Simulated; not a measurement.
## MgCd$_{3}$ (Pmm2): the states at the Fermi level

The calculation's input:

```yaml
crystal:
  lattice:
    - [3.22872012, 0.0, 0.0]
    - [0.0, 4.96999356, 0.0]
    - [0.0, 0.0, 5.30427066]
  atoms:
    - { symbol: Mg, position: [0.0, 0.5, 0.33456] }
    - { symbol: Cd, position: [0.0, 0.0, 0.00403368] }
    - { symbol: Cd, position: [0.5, 0.0, 0.4980381] }
    - { symbol: Cd, position: [0.5, 0.5, 0.83003522] }
basis:
  ecutwfc: 420
kpoints:
  mp_grid: { grid: [12, 8, 8] }
hamiltonian:
  xc: pbesol
scf:
  occupations: { method: gaussian, width: 0.05 }
output:
  forces: true
  eigenvalues: true
  eigenstates:
    nscf_kmesh: { grid: [24, 16, 16] }
    top_band: c6
    de_dk: true
    localisation: true
  stress: true
checkpoint:
  write: ck
  compress: false
  write_wavefunctions: false
  write_every: 100000
```

Command:

```sh
dft run input.yaml --threads 1 --pin off --max-ram 3072MiB --backend cpu --events-out ev --progress --plain --runs-dir out
```

Theory: DFT PBEsol, scalar-relativistic, plane waves, PAW; levels and slopes on a dense k mesh at the converged density. No spin polarisation. k mesh for the levels: 24×16×16. Cell and positions as given, without relaxation. The cell comes from a database of computed structures, not from a measurement.

Part 1: The sheets

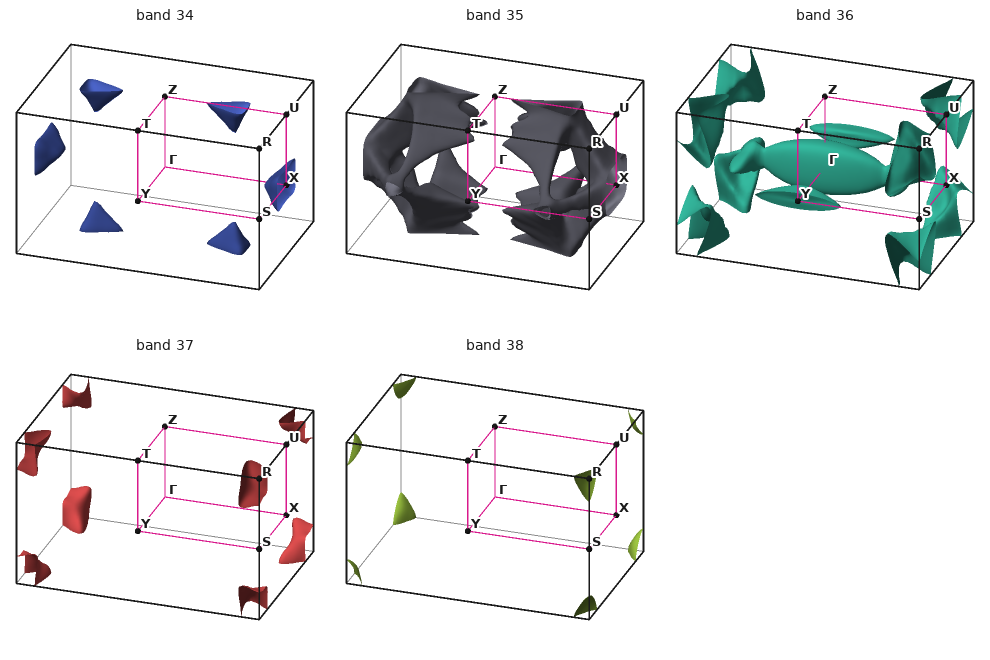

The figure shows the computed Fermi surface of this crystal. Each panel holds one band. The brighter face of a sheet looks towards empty states.

> Describe the Fermi surface sheet by sheet.

Five bands cross the Fermi level; this is a three-dimensional metal.

Band 34: one hole pocket centred at X (0.61 % of the zone) and two hole pockets on the Z–U line (each 0.27 % of the zone).
Band 35: an open sheet between a filled part that runs through the repeated zones in all directions and an empty one that does so in two.
Band 36: one electron pocket centred at R (7.9 % of the zone), one electron pocket centred at Γ (2.6 % of the zone) and one electron pocket centred at Y (0.49 % of the zone).
Band 37: one electron pocket centred at R (1.9 % of the zone).
Band 38: one electron pocket centred at R (0.42 % of the zone).
A pocket cut by a face of the zone is counted once with the part on the opposite face.

> What does the calculation give for N(E_F) and the Drude plasma frequency?

The density of states at the Fermi level is 1.3 states/eV per primitive cell. The intraband plasma frequencies along the cartesian axes x, y and z of the cell as given are 6.5, 6.8 and 5.9 eV.

Part 2: Speeds

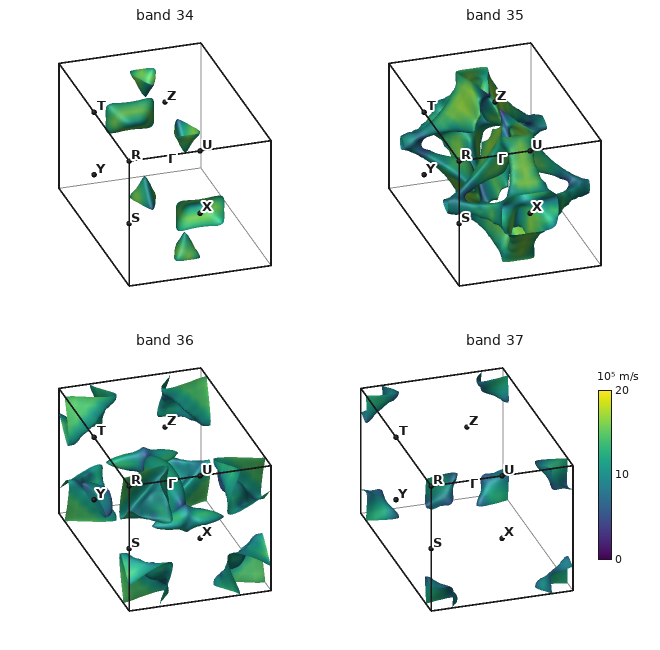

Fermi surface of this crystal (the four sheets of greatest area among five bands), coloured by the Fermi speed.

> Give the range and mean of the Fermi speed for each band.

Band 34: 9.1 to 16 × 10⁵ m/s over most of the sheet, 13 × 10⁵ m/s on average over states. Band 35: 7.1 to 16 × 10⁵ m/s over most of the sheet, 12 × 10⁵ m/s on average over states. Band 36: 6.2 to 15 × 10⁵ m/s over most of the sheet, 11 × 10⁵ m/s on average over states. Band 37: 6.2 to 13 × 10⁵ m/s over most of the sheet, 9.1 × 10⁵ m/s on average over states.

Part 3: Quantum oscillations

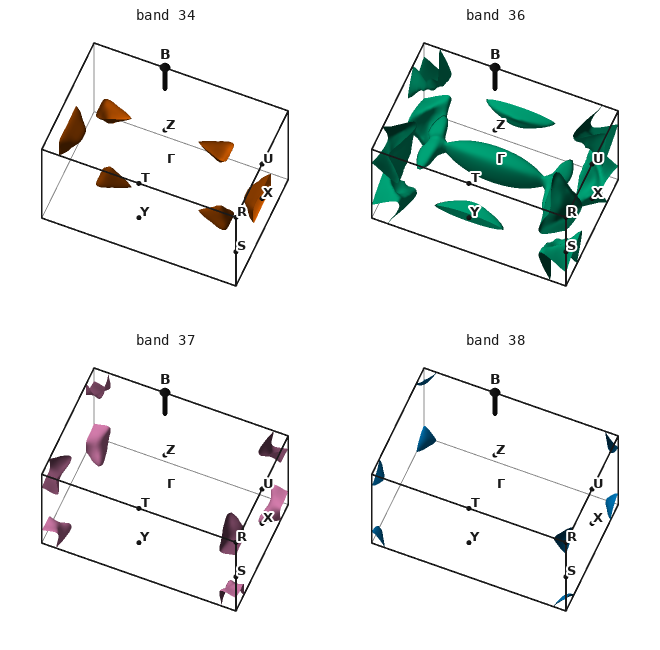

Bands of this crystal with a closed pocket at the Fermi level (other bands may have more); the arrow B points along [001]. Each panel holds one band. The brighter face of a sheet looks towards empty states. Conventional cell: a = 3.23 Å, b = 4.97 Å, c = 5.30 Å, α = 90.00°, β = 90.00°, γ = 90.00°.

> Estimate the largest cross-section normal to [001], and the quantum-oscillation frequency for a field along [001], of the pocket of band 34 at X, the pocket of band 36 at R, the pocket of band 36 at Γ and the pocket of band 36 at Y.

The hole pocket of band 34 at X: about 0.091 Å⁻², so F = ħA/2πe ≈ 0.96 kT; it holds 0.012 holes per cell. The electron pocket of band 36 at R: about 0.36 Å⁻², so F = ħA/2πe ≈ 3.7 kT; it holds 0.16 electrons per cell. The electron pocket of band 36 at Γ: about 0.34 Å⁻², so F = ħA/2πe ≈ 3.6 kT; it holds 0.052 electrons per cell. The electron pocket of band 36 at Y: about 0.13 Å⁻², so F = ħA/2πe ≈ 1.3 kT; it holds 0.0099 electrons per cell.

Part 4: Cuts and bands

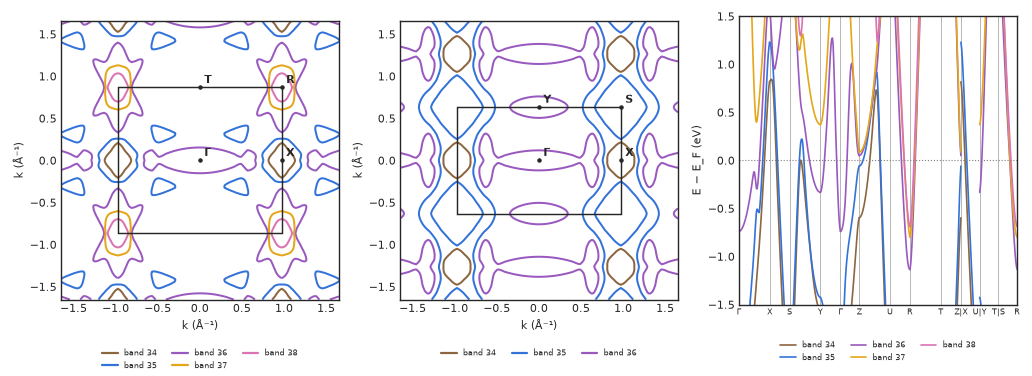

This crystal: cuts through the Fermi surface in the plane through Γ, X and T and the plane through Γ, X and Y, and the bands that cross the Fermi level.

> For each band, read its level at the labelled points (eV from the Fermi level).

```json
{"band": "band 34", "Γ": "below", "X": "+0.82", "Z": "−0.60", "U": "below", "Y": "below", "S": "below"}
{"band": "band 35", "Γ": "below", "X": "+1.23", "Z": "−0.06", "U": "below", "Y": "−1.43", "S": "below"}
{"band": "band 36", "Γ": "−0.74", "X": "above", "Z": "+0.05", "U": "above", "Y": "−0.33", "S": "above"}
{"band": "band 37", "Γ": "above", "X": "above", "Z": "+0.09", "U": "above", "Y": "+0.37", "S": "above"}
{"band": "band 38", "Γ": "above", "X": "above", "Z": "above", "U": "above", "Y": "above", "S": "above"}
```

Negative values are filled states; "above" and "below" lie outside the plotted window.

Part 5: Weight on the atoms

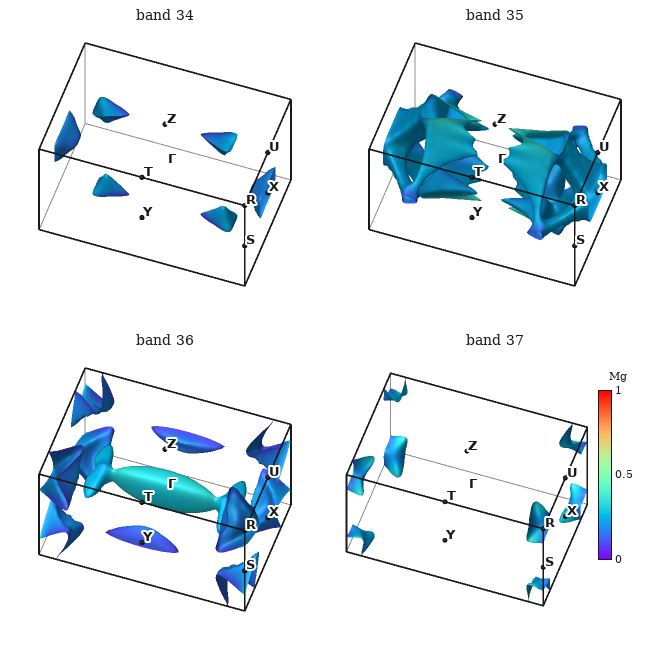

Fermi surface of this crystal (the four sheets of greatest area among five bands), coloured by the weight of the states on Mg (Voronoi cells).

> How much Mg character do the sheets have, and what else?

Band 34: Cd (79 %) and Mg (21 %). Band 35: Cd (75 %) and Mg (25 %). Band 36: Cd (79 %) and Mg (21 %). Band 37: Cd (76 %) and Mg (24 %).

Spin-orbit coupling is left out; with Cd it can split, shift or remove sheets. Necks and pockets thinner than about two mesh steps aren't resolved, so separate pockets may in truth be joined.

The run (self-consistency and the dense mesh) took 4.1 min on 1 thread of Intel(R) Xeon(R) 6975P-C (Granite Rapids), on a shared host, peak memory 1.7 GiB.
